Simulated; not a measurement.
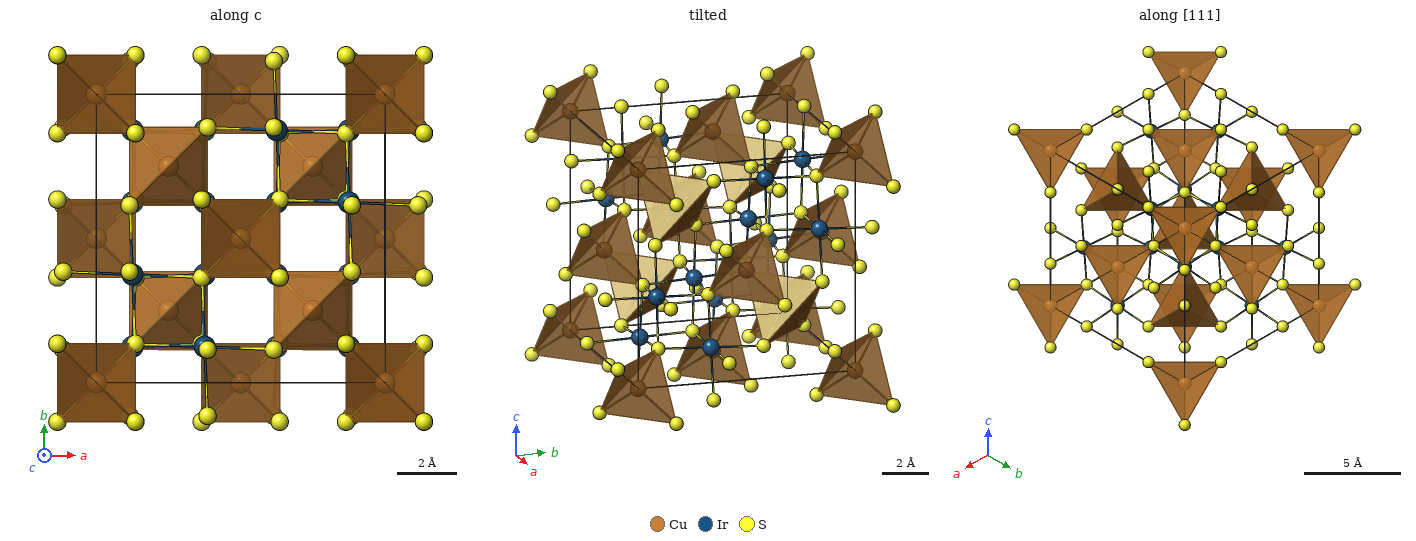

A polyhedral rendering, viewed along the c axis, slightly off an axis and along [111]. The lines enclose the conventional unit cell; boundary atoms appear with their images. Some atoms of the next cells are drawn as well.

Cell constants: a = 9.93 Å, b = 9.93 Å, c = 9.93 Å, α = 90.00°, β = 90.00°, γ = 90.00°.

The composition is CuIr₂S₄.

Q: Give the crystal system and centring.

A: Face-centred cubic.

Q: To which structure type does it belong?

A: Spinel.

Q: What is the topology of the bonding, in broad terms?

A: The bonds build a three-dimensional framework.

Q: What shapes are drawn, and how do they link up?

A: The polyhedra are CuS4 tetrahedra; they share no atoms with one another.

Note that this is a measured structure from the Crystallography Open Database, scaled to 102.6 % of the listed volume, and that it hasn't been relaxed. An electronic-structure calculation with the program was run on it.

Time and hardware: the run behind this (14 atoms in its input) needed 1.9 min on one thread (processor not recorded). The program was a development build.
